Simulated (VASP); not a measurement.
## What a change does: single-point calculation on InAs

System: InAs (P6₃mc, 4 atoms in the cell).
Method of the first run: Kohn-Sham DFT of a periodic cell, r2SCAN, VASP PAW PBE potentials, recommended, no spin polarisation (VASP 6.6.1).

The structure derives from a Materials Project entry. 

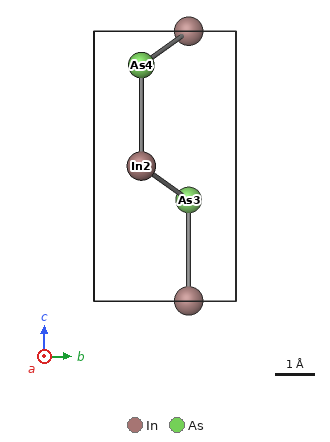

The structure (ball-and-stick view of the cell of the calculation, along the a axis; atoms are numbered from 1 in the order of the input).

### INCAR, the first run
```
ADDGRID = F
ALGO = Normal
EDIFF = 1E-8
ENCUT = 900
ISIF = 2
ISMEAR = 0
LASPH = T
LCHARG = F
LMIXTAU = T
LREAL = F
LWAVE = F
METAGGA = R2SCAN
NBANDS = 26
NELM = 100
PREC = Accurate
SIGMA = 0.05
```

### KPOINTS, the first run
```
k-points
0
Gamma
  10 10 6
```

### POSCAR, the first run
```
InAs
1.0
    4.3113997005      0.0000000000      0.0000000000
   -2.1556998503      3.7337816665      0.0000000000
    0.0000000000      0.0000000000      7.0887855800
In As
2 2
Direct
    0.3333333333      0.6666666667      0.0005881400
    0.6666666667      0.3333333333      0.5005881400
    0.3333333333      0.6666666667      0.3749118600
    0.6666666667      0.3333333333      0.8749118600
```

Launched with:
```bash
cat potpaw_PBE.64/In_d/POTCAR potpaw_PBE.64/As/POTCAR > POTCAR
mpirun -np 1 vasp_std > vasp.out
```

Hardware: 1 thread of Intel Xeon (Granite Rapids), 64 GiB of memory available, shared host.

### OSZICAR and lines of OUTCAR (the first run)
```
N       E                     dE             d eps       ncg     rms          rms(c)
DAV:   1     0.296438997109E+03    0.29644E+03   -0.22811E+04  2912   0.230E+03
DAV:   2    -0.422167811402E+02   -0.33866E+03   -0.32761E+03  2920   0.484E+02
DAV:   3    -0.811322628564E+02   -0.38915E+02   -0.38187E+02  3676   0.164E+02
DAV:   4    -0.828313576761E+02   -0.16991E+01   -0.16933E+01  3382   0.333E+01
DAV:   5    -0.829016335487E+02   -0.70276E-01   -0.70257E-01  4808   0.651E+00    0.848E+00
DAV:   6    -0.787368371504E+02    0.41648E+01   -0.34358E+00  3592   0.342E+01    0.424E+00
DAV:   7    -0.750335920651E+02    0.37032E+01   -0.93906E-01  2982   0.927E+00    0.165E+00
[...]
DAV:  20    -0.760978085698E+02   -0.32635E-04   -0.22025E-05  2932   0.363E-02    0.134E-02
DAV:  21    -0.760978071817E+02    0.13881E-05   -0.24933E-06  4138   0.118E-02    0.579E-03
DAV:  22    -0.760978065460E+02    0.63563E-06   -0.62166E-07  4058   0.606E-03    0.545E-03
DAV:  23    -0.760978064320E+02    0.11407E-06   -0.11766E-07  3414   0.284E-03    0.512E-03
DAV:  24    -0.760978070798E+02   -0.64787E-06   -0.40544E-07  2946   0.516E-03    0.358E-03
DAV:  25    -0.760978075178E+02   -0.43796E-06   -0.26436E-07  2948   0.394E-03    0.366E-03
DAV:  26    -0.760978074505E+02    0.67313E-07   -0.23454E-08  2658   0.136E-03    0.120E-03
DAV:  27    -0.760978074887E+02   -0.38221E-07   -0.17794E-08  2530   0.137E-03    0.589E-04
DAV:  28    -0.760978074826E+02    0.61318E-08   -0.28842E-09  1696   0.509E-04
   1 F= -.76097807E+02 E0= -.76097794E+02  d E =-.267996E-04
[... from OUTCAR:]
  free energy    TOTEN  =       -76.09780748 eV
  energy without entropy =      -76.09778068  energy(sigma->0) =      -76.09779408
 E-fermi :   4.0777     XC(G=0):  -9.5049     alpha+bet : -9.7899
  free  energy   TOTEN  =       -76.0978074826 eV
  energy  without entropy=      -76.0977806830  energy(sigma->0) =      -76.09779408
```

The input of the second run differs as follows (lines with − go, lines with + come):
```diff
-EDIFF = 1E-8
-ENCUT = 900
+EDIFF = 1E-7
+ENCUT = 520
-  10 10 6
+  4 4 3
-    0.3333333333      0.6666666667      0.0005881400
-    0.6666666667      0.3333333333      0.5005881400
-    0.3333333333      0.6666666667      0.3749118600
-    0.6666666667      0.3333333333      0.8749118600
+    0.3316070000      0.6740060000     -0.0006260000
+    0.6721260000      0.3293070000      0.4963250000
+    0.3282080000      0.6528060000      0.3670550000
+    0.6451370000      0.3148580000      0.8713660000
```

What does this change do to the results?

With the same functional and potentials, the second run lies 48.0 meV per atom higher (other lines of the input change too). The gap on the mesh goes from 0.13 to 0.03 eV. The pressure goes from −0.02 to 0.25 GPa. The largest force goes from 0.001 to 0.795 eV/Å. The SCF takes 25 iterations against 28. The irreducible k-points go from 56 to 26. The plane waves at Γ go from 7042.0 to 3081.0. On the same kind of shared host the second run took about 0.15 times as long.

### OSZICAR and lines of OUTCAR (the second run)
```
N       E                     dE             d eps       ncg     rms          rms(c)
DAV:   1     0.244828547470E+03    0.24483E+03   -0.16970E+04  1352   0.158E+03
DAV:   2    -0.513237799773E+02   -0.29615E+03   -0.28685E+03  1378   0.382E+02
DAV:   3    -0.815030499575E+02   -0.30179E+02   -0.29673E+02  1728   0.137E+02
DAV:   4    -0.826748297402E+02   -0.11718E+01   -0.11687E+01  1614   0.286E+01
DAV:   5    -0.827298396121E+02   -0.55010E-01   -0.55001E-01  2236   0.560E+00    0.851E+00
DAV:   6    -0.785288712427E+02    0.42010E+01   -0.34993E+00  1698   0.344E+01    0.427E+00
DAV:   7    -0.748412418907E+02    0.36876E+01   -0.91729E-01  1366   0.881E+00    0.167E+00
[...]
DAV:  17    -0.759057195101E+02   -0.86209E-04   -0.12754E-04  1364   0.783E-02    0.161E-02
DAV:  18    -0.759056967026E+02    0.22807E-04   -0.31040E-05  1666   0.541E-02    0.139E-02
DAV:  19    -0.759057215213E+02   -0.24819E-04   -0.16927E-05  1816   0.355E-02    0.119E-02
DAV:  20    -0.759057300582E+02   -0.85369E-05   -0.76044E-06  1362   0.260E-02    0.126E-02
DAV:  21    -0.759057302935E+02   -0.23533E-06   -0.36438E-07  1568   0.447E-03    0.130E-02
DAV:  22    -0.759057300601E+02    0.23340E-06   -0.22704E-08   738   0.136E-03    0.127E-02
DAV:  23    -0.759057298959E+02    0.16422E-06   -0.13606E-06  1198   0.958E-03    0.104E-02
DAV:  24    -0.759057312071E+02   -0.13112E-05   -0.93218E-07  1624   0.781E-03    0.116E-02
DAV:  25    -0.759057312736E+02   -0.66506E-07   -0.19472E-08   718   0.121E-03
   1 F= -.75905731E+02 E0= -.75905178E+02  d E =-.110601E-02
[... from OUTCAR:]
  free energy    TOTEN  =       -75.90573127 eV
  energy without entropy =      -75.90462527  energy(sigma->0) =      -75.90517827
 E-fermi :   4.1266     XC(G=0):  -9.4967     alpha+bet : -9.7899
  free  energy   TOTEN  =       -75.9057312736 eV
  energy  without entropy=      -75.9046252683  energy(sigma->0) =      -75.90517827
```

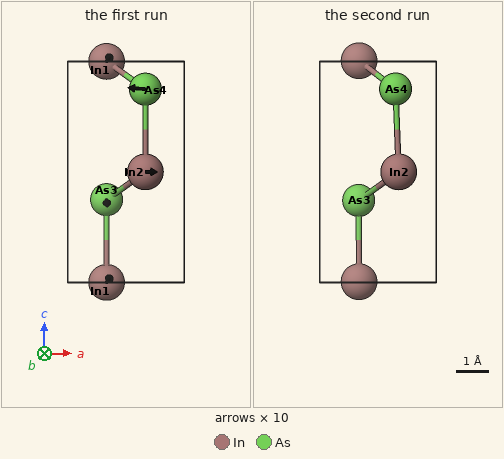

The two input geometries at one scale (ball-and-stick view of the cell of the calculation, along the b axis). The black arrows on the first give the shifts of the atoms relative to the cell, with their mean removed, magnified 10 times. The atom that moves furthest is As4 (0.061 Å). By element the largest moves are As 0.061 Å, In 0.060 Å. (The mean shift of all atoms is removed.) The cell stays as it was. Among the contacts that change: In1–As4 2.644 → 2.559 Å, In1–As3 2.654 → 2.608 Å, In2–As3 2.644 → 2.687 Å, In2–As4 2.654 → 2.660 Å.

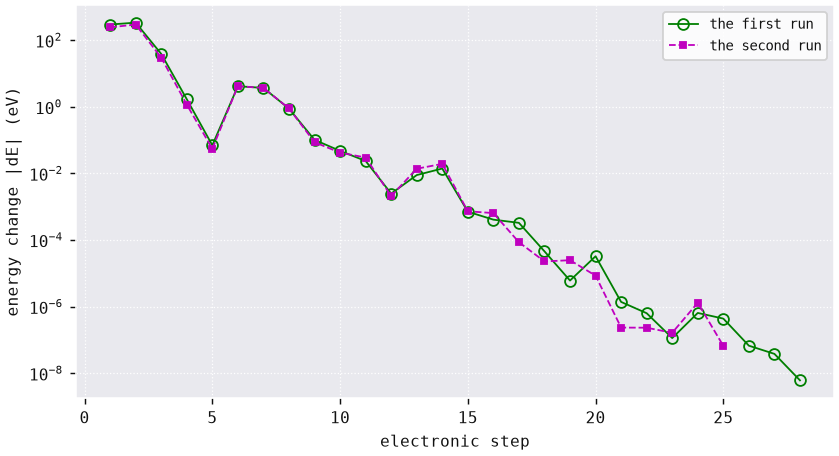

Convergence of the two runs: energy change |dE| against the electronic step. The first run takes 28 steps in all, and the second run takes 25.

### The two runs side by side

```tsv
quantity	the first run	the second run
outcome	converged	converged
free energy per atom (eV)	−19.0245	−18.9764
gap on the mesh (eV)	0.13	0.03
pressure (GPa)	−0.02	0.25
largest force (eV/Å)	0.001	0.795
SCF iterations	28	25
irreducible k-points	56	26
plane waves at Γ	7042	3081
```

For the second run: The settings depart from the standard set-up of this series, which can bear on the numbers.

Time and hardware: of two timed runs behind this (r2SCAN single point; inputs of 4 atoms), the shorter took 2.8 min of wall time and the longer 19 min, on one MPI rank of Intel Xeon 6975P-C (Granite Rapids). The machines were shared, so the times are rough.
